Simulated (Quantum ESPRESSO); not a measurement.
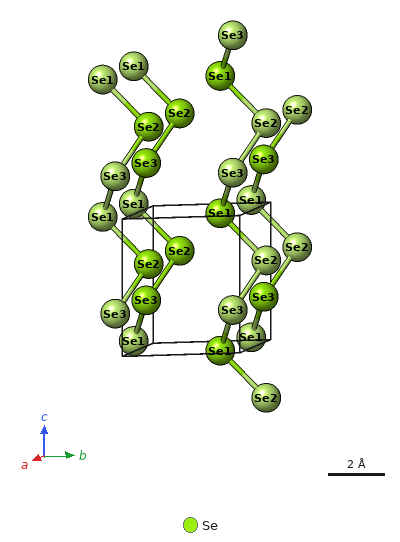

*The structure as given in the input (ball-and-stick view of the cell of the calculation, repeated 1 × 1 × 2, seen slightly off an axis; neighbours outside the cell are drawn fainter; atoms are numbered from 1 in the order of the input).*

Electronic-structure run, with input and output: Se (part 1 of 2)

Se (P3₁21, 3 atoms in the cell), computed with Kohn-Sham DFT of a periodic cell, PBEsol, PseudoDojo 0.4.1 SR PBEsol standard, no spin polarisation (Quantum ESPRESSO 7.5).

The structure derives from an entry of the Crystallography Open Database.

**What the program printed**
```
This program is part of the open-source Quantum ESPRESSO suite
     for quantum simulation of materials; please cite
         "P. Giannozzi et al., J. Phys.:Condens. Matter 21 395502 (2009);
         "P. Giannozzi et al., J. Phys.:Condens. Matter 29 465901 (2017);
         "P. Giannozzi et al., J. Chem. Phys. 152 154105 (2020);
          URL
     in publications or presentations arising from this work. More details at

     Message from routine setup:
     using ibrav=0 with symmetry is DISCOURAGED, use correct ibrav instead

     G-vector sticks info
     --------------------
     sticks:   dense  smooth     PW     G-vecs:    dense   smooth      PW
     Sum        1627    1627    451                59401    59401    8819

     Using Slab Decomposition

     bravais-lattice index     =            0
     lattice parameter (alat)  =       8.2509  a.u.
     unit-cell volume          =     551.8937 (a.u.)^3
     number of atoms/cell      =            3
     number of atomic types    =            1
     number of electrons       =        48.00
     number of Kohn-Sham states=           33
     kinetic-energy cutoff     =      86.0000  Ry
     charge density cutoff     =     344.0000  Ry
     scf convergence threshold =      6.0E-10
     mixing beta               =       0.5000
     number of iterations used =            8  plain     mixing
     Exchange-correlation= PBESOL
                           (   1   4  10   8   0   0   0)

     celldm(1)=   8.250922  celldm(2)=   0.000000  celldm(3)=   0.000000
     celldm(4)=   0.000000  celldm(5)=   0.000000  celldm(6)=   0.000000

     crystal axes: (cart. coord. in units of alat)
               a(1) = (   1.000000   0.000000   0.000000 )
               a(2) = (  -0.500000   0.866025   0.000000 )
               a(3) = (   0.000000   0.000000   1.134533 )

     reciprocal axes: (cart. coord. in units 2 pi/alat)
               b(1) = (  1.000000  0.577350 -0.000000 )
               b(2) = (  0.000000  1.154701  0.000000 )
               b(3) = (  0.000000 -0.000000  0.881420 )

     PseudoPot. # 1 for Se read from file:
     Se.upf
     Pseudo is Norm-conserving + core correction, Zval = 16.0
     Generated using ONCVPSP code by D. R. Hamann
     Using radial grid of 1198 points,  6 beta functions with:
                l(1) =   0
                l(2) =   0
                l(3) =   1
                l(4) =   1
                l(5) =   2
                l(6) =   2

     atomic species   valence    mass     pseudopotential
     Se               16.00    78.97100     Se( 1.00)

      6 Sym. Ops. (no inversion) found ( 4 have fractional translation)

   Cartesian axes

     site n.     atom                  positions (alat units)
         1        Se     tau(   1) = (   0.3873000   0.6708233   0.0000000  )
         2        Se     tau(   2) = (  -0.1127000   0.1952021   0.7563556  )
         3        Se     tau(   3) = (   0.2254000   0.0000000   0.3781778  )

     number of k points=    40  Fermi-Dirac smearing, width (Ry)=  0.0037
                       cart. coord. in units 2pi/alat
        k(    1) = (   0.0000000   0.0000000   0.0000000), wk =   0.0068027
        k(    2) = (   0.0000000   0.0000000   0.1469033), wk =   0.0136054
        k(    3) = (   0.0000000   0.0000000   0.2938065), wk =   0.0136054
        k(    4) = (   0.0000000   0.0000000  -0.4407098), wk =   0.0068027
        k(    5) = (   0.0000000   0.1649572   0.0000000), wk =   0.0408163
        k(    6) = (   0.0000000   0.1649572   0.1469033), wk =   0.0408163
        k(    7) = (   0.0000000   0.1649572   0.2938065), wk =   0.0408163
        k(    8) = (   0.0000000   0.1649572  -0.4407098), wk =   0.0408163
        k(    9) = (   0.0000000   0.3299144   0.0000000), wk =   0.0408163
        k(   10) = (   0.0000000   0.3299144   0.1469033), wk =   0.0408163
        k(   11) = (   0.0000000   0.3299144   0.2938065), wk =   0.0408163
        k(   12) = (   0.0000000   0.3299144  -0.4407098), wk =   0.0408163
        k(   13) = (   0.0000000   0.4948717   0.0000000), wk =   0.0408163
        k(   14) = (   0.0000000   0.4948717   0.1469033), wk =   0.0408163
        k(   15) = (   0.0000000   0.4948717   0.2938065), wk =   0.0408163
        k(   16) = (   0.0000000   0.4948717  -0.4407098), wk =   0.0408163
        k(   17) = (   0.1428571   0.2474358   0.0000000), wk =   0.0408163
        k(   18) = (   0.1428571   0.2474358   0.1469033), wk =   0.0816327
        k(   19) = (   0.1428571   0.2474358   0.2938065), wk =   0.0816327
        k(   20) = (   0.1428571   0.2474358  -0.4407098), wk =   0.0408163
        k(   21) = (   0.1428571   0.4123930   0.0000000), wk =   0.0816327
        k(   22) = (   0.1428571   0.4123930   0.1469033), wk =   0.0816327
        k(   23) = (   0.1428571   0.4123930   0.2938065), wk =   0.0816327
        k(   24) = (   0.1428571   0.4123930  -0.4407098), wk =   0.0816327
        k(   25) = (   0.1428571   0.5773503   0.0000000), wk =   0.0408163
        k(   26) = (   0.1428571   0.5773503   0.1469033), wk =   0.0816327
        k(   27) = (   0.1428571   0.5773503   0.2938065), wk =   0.0816327
        k(   28) = (   0.1428571   0.5773503  -0.4407098), wk =   0.0408163
        k(   29) = (   0.2857143   0.4948717   0.0000000), wk =   0.0408163
        k(   30) = (   0.2857143   0.4948717   0.1469033), wk =   0.0816327
        k(   31) = (   0.2857143   0.4948717   0.2938065), wk =   0.0816327
        k(   32) = (   0.2857143   0.4948717  -0.4407098), wk =   0.0408163
        k(   33) = (   0.0000000   0.1649572  -0.1469033), wk =   0.0408163
        k(   34) = (   0.0000000   0.1649572  -0.2938065), wk =   0.0408163
        k(   35) = (   0.0000000   0.3299144  -0.1469033), wk =   0.0408163
        k(   36) = (   0.0000000   0.3299144  -0.2938065), wk =   0.0408163
        k(   37) = (   0.0000000   0.4948717  -0.1469033), wk =   0.0408163
        k(   38) = (   0.0000000   0.4948717  -0.2938065), wk =   0.0408163
        k(   39) = (  -0.1428571   0.4123930  -0.1469033), wk =   0.0816327
        k(   40) = (  -0.1428571   0.4123930  -0.2938065), wk =   0.0816327

     Dense  grid:    59401 G-vectors     FFT dimensions: (  50,  50,  60)

     Initial potential from superposition of free atoms

     starting charge      47.9998, renormalised to      48.0000
     Starting wfcs are   27 randomized atomic wfcs +    6 random wfcs

     Self-consistent Calculation

     iteration #  1     ecut=    86.00 Ry     beta= 0.50
     Davidson diagonalization with overlap
     ethr =  1.00E-02,  avg # of iterations =  6.3

     Threshold (ethr) on eigenvalues was too large:
     Diagonalizing with lowered threshold

     Davidson diagonalization with overlap
     ethr =  6.10E-05,  avg # of iterations =  6.8

     total energy              =    -726.64902493 Ry
     estimated scf accuracy    <       0.02872317 Ry

     iteration #  2     ecut=    86.00 Ry     beta= 0.50
     Davidson diagonalization with overlap
     ethr =  5.98E-05,  avg # of iterations =  1.0

     total energy              =    -726.64981099 Ry
     estimated scf accuracy    <       0.00440172 Ry

     iteration #  3     ecut=    86.00 Ry     beta= 0.50
     Davidson diagonalization with overlap
     ethr =  9.17E-06,  avg # of iterations =  2.1

     total energy              =    -726.65005240 Ry
     estimated scf accuracy    <       0.00024929 Ry

     iteration #  4     ecut=    86.00 Ry     beta= 0.50
     Davidson diagonalization with overlap
     ethr =  5.19E-07,  avg # of iterations =  3.2

     total energy              =    -726.65008344 Ry
     estimated scf accuracy    <       0.00001270 Ry

     iteration #  5     ecut=    86.00 Ry     beta= 0.50
     Davidson diagonalization with overlap
     ethr =  2.65E-08,  avg # of iterations =  3.4

     total energy              =    -726.65008569 Ry
     estimated scf accuracy    <       0.00000021 Ry

     iteration #  6     ecut=    86.00 Ry     beta= 0.50
     Davidson diagonalization with overlap
     ethr =  4.41E-10,  avg # of iterations =  3.9

     total energy              =    -726.65008580 Ry
     estimated scf accuracy    <       0.00000002 Ry

     iteration #  7     ecut=    86.00 Ry     beta= 0.50
     Davidson diagonalization with overlap
     ethr =  3.42E-11,  avg # of iterations =  2.0

     total energy              =    -726.65008580 Ry
     estimated scf accuracy    <          7.0E-10 Ry

     iteration #  8     ecut=    86.00 Ry     beta= 0.50
     Davidson diagonalization with overlap
     ethr =  1.45E-12,  avg # of iterations =  2.5

     End of self-consistent calculation

          k = 0.0000 0.0000 0.0000 (  7383 PWs)   bands (ev):

   -41.0951 -41.0951 -41.0591 -41.0529 -41.0529 -41.0023 -40.8299 -40.8246
   -40.8246 -40.7654 -40.7654 -40.7618 -40.7252 -40.6980 -40.6980  -8.5994
    -4.4746  -4.4746   3.4224   3.4224   3.4870   5.2205   5.2205   6.8715
     9.1019   9.1019   9.3810  13.2484  13.6393  13.6393  15.6121  15.8453
    15.9485

          k = 0.0000 0.0000 0.1469 (  7401 PWs)   bands (ev):

   -41.1054 -41.0833 -41.0597 -41.0566 -41.0471 -41.0055 -40.8298 -40.8262
   -40.8232 -40.7663 -40.7644 -40.7619 -40.7237 -40.7025 -40.6946  -8.4673
    -5.5764  -3.4075   3.0360   3.5611   3.6733   5.2341   5.4875   6.6623
     8.8633   8.9005   9.1203  13.9024  13.9605  14.0670  14.6553  15.3346
    16.1899

          k = 0.0000 0.0000 0.2938 (  7438 PWs)   bands (ev):

   -41.1123 -41.0729 -41.0618 -41.0588 -41.0381 -41.0143 -40.8293 -40.8275
   -40.8222 -40.7670 -40.7635 -40.7622 -40.7197 -40.7081 -40.6926  -8.0760
    -6.5912  -2.5652   2.6022   3.7387   3.8403   5.4132   5.9233   6.1750
     8.4713   8.6198   8.6824  13.6536  14.2185  15.0507  15.2501  15.2805
    16.4597

          k = 0.0000 0.0000-0.4407 (  7420 PWs)   bands (ev):

   -41.1147 -41.0659 -41.0659 -41.0595 -41.0263 -41.0263 -40.8286 -40.8286
   -40.8218 -40.7672 -40.7627 -40.7627 -40.7141 -40.7141 -40.6919  -7.4409
    -7.4409  -2.2255   2.3950   3.8787   3.8787   5.7072   5.7072   6.1561
     8.3999   8.3999   8.5058  13.4496  14.4182  14.4182  15.6856  16.0643
    16.0643

          k = 0.0000 0.1650 0.0000 (  7431 PWs)   bands (ev):

   -41.0951 -41.0950 -41.0591 -41.0530 -41.0529 -41.0023 -40.8300 -40.8246
   -40.8246 -40.7654 -40.7654 -40.7617 -40.7255 -40.6979 -40.6978  -8.5203
    -4.5468  -4.4669   2.8273   3.1680   3.6802   5.2533   5.5632   6.7212
     8.9955   9.0961   9.5844  13.2092  13.5167  14.2969  15.5550  15.8238
    16.2255

          k = 0.0000 0.1650 0.1469 (  7430 PWs)   bands (ev):

   -41.1054 -41.0833 -41.0597 -41.0566 -41.0471 -41.0055 -40.8298 -40.8261
   -40.8232 -40.7663 -40.7644 -40.7618 -40.7240 -40.7025 -40.6944  -8.3896
    -5.5647  -3.4990   2.8171   2.9513   3.8403   5.2949   5.7805   6.5573
     8.8544   8.9024   9.4396  13.2575  13.9594  14.2894  15.3680  15.8506
    16.9333

          k = 0.0000 0.1650 0.2938 (  7413 PWs)   bands (ev):

   -41.1123 -41.0729 -41.0618 -41.0588 -41.0381 -41.0143 -40.8294 -40.8275
   -40.8222 -40.7670 -40.7634 -40.7622 -40.7199 -40.7082 -40.6924  -8.0031
    -6.5482  -2.7291   2.4116   3.2268   3.8711   5.6287   5.8335   6.1833
     8.6827   8.7307   9.1727  13.3657  14.2790  14.6435  15.3651  16.0432
    17.3032

          k = 0.0000 0.1650-0.4407 (  7428 PWs)   bands (ev):

   -41.1147 -41.0658 -41.0658 -41.0595 -41.0263 -41.0263 -40.8286 -40.8286
   -40.8218 -40.7673 -40.7627 -40.7627 -40.7143 -40.7142 -40.6917  -7.3887
    -7.3682  -2.4302   2.2359   3.5991   3.6616   5.6505   5.8083   6.1144
     8.5958   8.7373   9.0609  13.5896  13.9094  14.9316  15.5588  16.0299
    17.1378

          k = 0.0000 0.3299 0.0000 (  7439 PWs)   bands (ev):

   -41.0950 -41.0949 -41.0590 -41.0530 -41.0529 -41.0023 -40.8300 -40.8246
   -40.8245 -40.7655 -40.7654 -40.7616 -40.7261 -40.6979 -40.6973  -8.3244
    -4.7437  -4.4487   2.2984   2.8001   3.6443   5.1319   5.5747   6.4188
     9.1152   9.2837  10.2422  12.9320  13.5523  15.3819  16.3130  16.4514
    17.5778

          k = 0.0000 0.3299 0.1469 (  7447 PWs)   bands (ev):

   -41.1053 -41.0832 -41.0597 -41.0566 -41.0471 -41.0055 -40.8299 -40.8261
   -40.8231 -40.7665 -40.7644 -40.7617 -40.7245 -40.7025 -40.6940  -8.1970
    -5.5570  -3.7094   2.2496   2.5348   3.7056   5.2754   5.8388   6.5837
     8.9002   9.1791   9.9421  12.7150  14.2395  15.3000  16.3210  17.0905
    17.6391

          k = 0.0000 0.3299 0.2938 (  7427 PWs)   bands (ev):

   -41.1123 -41.0728 -41.0617 -41.0588 -41.0381 -41.0143 -40.8294 -40.8275
   -40.8221 -40.7672 -40.7634 -40.7620 -40.7204 -40.7084 -40.6918  -7.8234
    -6.4517  -3.0964   1.9162   2.7073   3.6229   5.5164   5.7239   6.8862
     8.6921   9.2798   9.7196  13.1609  14.7342  14.8384  15.7772  17.7498
    17.9690

          k = 0.0000 0.3299-0.4407 (  7428 PWs)   bands (ev):

   -41.1147 -41.0658 -41.0657 -41.0594 -41.0263 -41.0263 -40.8287 -40.8286
   -40.8217 -40.7674 -40.7627 -40.7626 -40.7148 -40.7145 -40.6911  -7.2660
    -7.1884  -2.8814   1.7976   3.1029   3.2834   5.4793   5.9697   6.4334
     8.9018   9.3630   9.9454  13.5437  14.1974  15.0626  15.9344  16.6887
    17.8267

          k = 0.0000 0.4949 0.0000 (  7429 PWs)   bands (ev):

   -41.0950 -41.0948 -41.0590 -41.0530 -41.0530 -41.0023 -40.8301 -40.8246
   -40.8245 -40.7656 -40.7654 -40.7614 -40.7265 -40.6978 -40.6970  -8.1428
    -4.9425  -4.4335   2.1073   2.5663   3.7365   4.5023   5.4913   6.2876
     9.1367   9.5119  11.1785  12.4679  14.5087  16.5118  17.1932  17.4572
    18.0907

          k = 0.0000 0.4949 0.1469 (  7447 PWs)   bands (ev):

   -41.1053 -41.0831 -41.0596 -41.0567 -41.0472 -41.0055 -40.8300 -40.8261
   -40.8231 -40.7666 -40.7644 -40.7616 -40.7250 -40.7025 -40.6936  -8.0200
    -5.5619  -3.9110   2.0565   2.2771   3.6106   5.0738   5.5836   6.3505
     9.1064   9.5250  10.7319  12.7128  14.8984  16.6327  17.0772  17.4791
    17.8892

          k = 0.0000 0.4949 0.2938 (  7444 PWs)   bands (ev):

   -41.1123 -41.0727 -41.0617 -41.0587 -41.0382 -41.0143 -40.8295 -40.8275
   -40.8220 -40.7673 -40.7634 -40.7619 -40.7208 -40.7085 -40.6914  -7.6621
    -6.3649  -3.4202   1.5813   2.4765   3.4132   5.3536   5.6897   7.0001
     8.8703   9.7643  10.1987  13.3608  14.9564  16.1044  16.4830  17.7000
    18.1155

          k = 0.0000 0.4949-0.4407 (  7450 PWs)   bands (ev):

   -41.1147 -41.0657 -41.0657 -41.0594 -41.0263 -41.0263 -40.8287 -40.8286
   -40.8217 -40.7676 -40.7626 -40.7625 -40.7151 -40.7147 -40.6906  -7.1614
    -7.0223  -3.2445   1.3917   2.8485   3.0364   5.3343   5.8944   7.1386
     8.9228   9.8692  10.1818  13.4267  14.9828  15.8486  16.3517  17.6414
    18.4797

          k = 0.1429 0.2474 0.0000 (  7446 PWs)   bands (ev):

   -41.0950 -41.0950 -41.0590 -41.0530 -41.0529 -41.0023 -40.8300 -40.8246
   -40.8246 -40.7655 -40.7654 -40.7616 -40.7259 -40.6979 -40.6975  -8.3820
    -4.6630  -4.4754   2.4658   2.7544   3.7880   5.1483   5.6559   6.3939
     9.2337   9.2401   9.9252  12.9891  13.5751  14.9903  15.7444  16.4894
    17.0966

          k = 0.1429 0.2474 0.1469 (  7424 PWs)   bands (ev):

   -41.1054 -41.0832 -41.0597 -41.0566 -41.0471 -41.0055 -40.8299 -40.8261
   -40.8231 -40.7664 -40.7644 -40.7617 -40.7244 -40.7025 -40.6941  -8.2544
    -5.5443  -3.6733   2.4144   2.7080   3.8527   5.0673   5.6531   6.5568
     8.9786   9.4246   9.8187  13.1686  13.7161  14.8283  15.8736  16.4506
    17.6061

          k = 0.1429 0.2474 0.2938 (  7414 PWs)   bands (ev):
```

Timing: the PBEsol band structure behind this (3 atoms in its input) took 4.4 min of wall time on one thread of Arm Neoverse V2. The host was shared with other jobs, which can slow a run.
